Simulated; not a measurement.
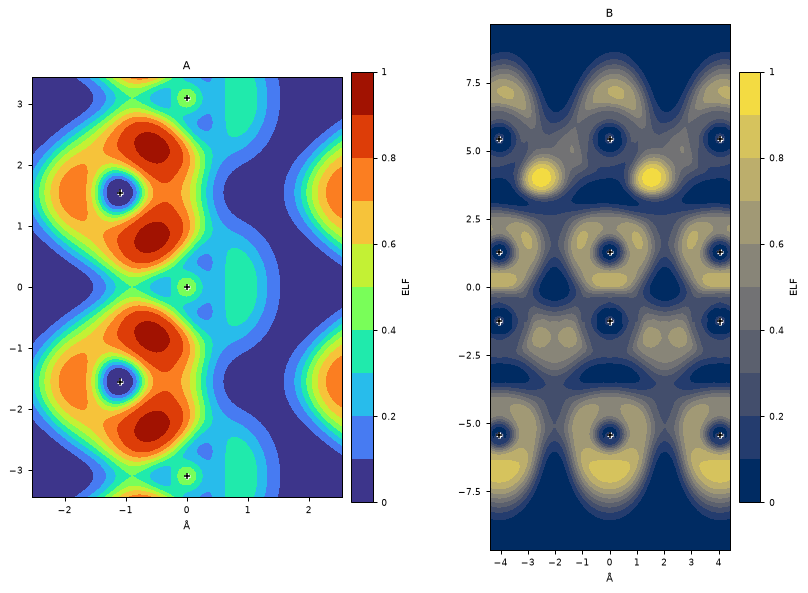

The electron localisation function of 2 systems, each on a plane through atoms (crosses mark nuclei in the plane).

Method: DFT PBE, scalar-relativistic, plane waves, PAW.

System 1: SiC, the (101) plane of the conventional cell. Space group F-43m; PAW files of the earlier set (soft_1).

System 2: Ga₄As₄H (slab), the (010) plane of the calculation cell, a cut from vacuum to vacuum. A point of a scan over the structure, not its minimum; not relaxed (largest force 1.0 eV/Å); PAW files of the earlier set (soft_1); the program warned that a starting moment wasn't kept; spin-polarised.

Question: Which map belongs to which system?

Answer: Panel A is system 1, SiC: the plane holds Si and C. Si–C (1.90 Å): the ELF peaks at about 0.95 between the atoms (localised, covalent bonding). Panel B is system 2, Ga₄As₄H: the plane holds As and Ga.

Timing: of two timed runs behind this (inputs of 2 to 9 atoms), the shorter needed 7.6 s of wall time and the longer 5.2 min, on 1 to 4 threads of AMD EPYC 9R45 (Zen 5) or Arm Neoverse V2. The hosts were shared, and the program was a development build.
